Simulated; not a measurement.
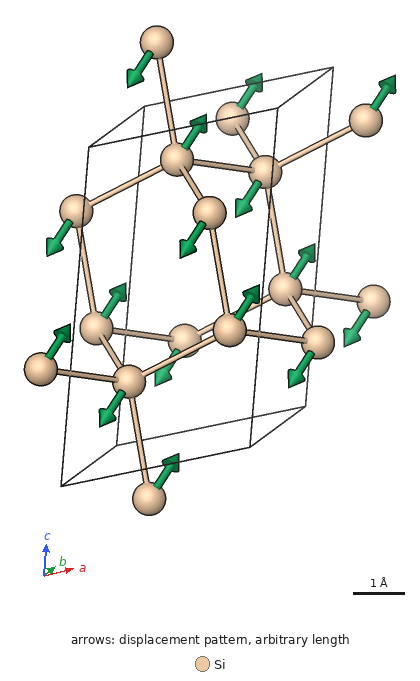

Normal modes of solid Si, space group Fd-3m (No. 227), at the zone centre of a doubled cell. The levels lie at 111 (×2), 370, 399, 477 (×2), 503 (×3) cm⁻¹. One mode is drawn. The green arrows are the displacements of the atoms (eigenvector over the root of the mass), of arbitrary overall length and sign. A ball-and-stick model of the cell of the calculation, seen slightly off an axis.

Level of theory: DFT PBE, scalar-relativistic, plane waves, PAW. (plane-wave cutoff 420 eV; k-point mesh 12 × 12 × 8; occupations gaussian; smearing width 0.05 eV; no spin polarisation)

Frequencies are those without the non-analytic (LO–TO) term.

Q: Which of these frequencies is the drawn mode's?

A: The level at 503 cm⁻¹. This is a triply degenerate mode (one member of the set is drawn), the highest level (the three translations aside). All motion is along [1 1 1] of the drawn cell; atoms of one kind move against one another, with no net shift of their sublattice. It repeats in both halves of the doubled cell: it is a zone-centre mode of the crystal.

Timing: the PBE phonon run behind this took 1.9 min (wall time) on 2 threads of Intel Xeon at 2.7 GHz, with a peak memory of 1.1 GiB. Launch command: `dft run input.yaml --threads 2 --pin off --max-ram 5120MiB --backend cpu --events-out ev --progress --plain --runs-dir out`. The host was shared, and the program was a development build.
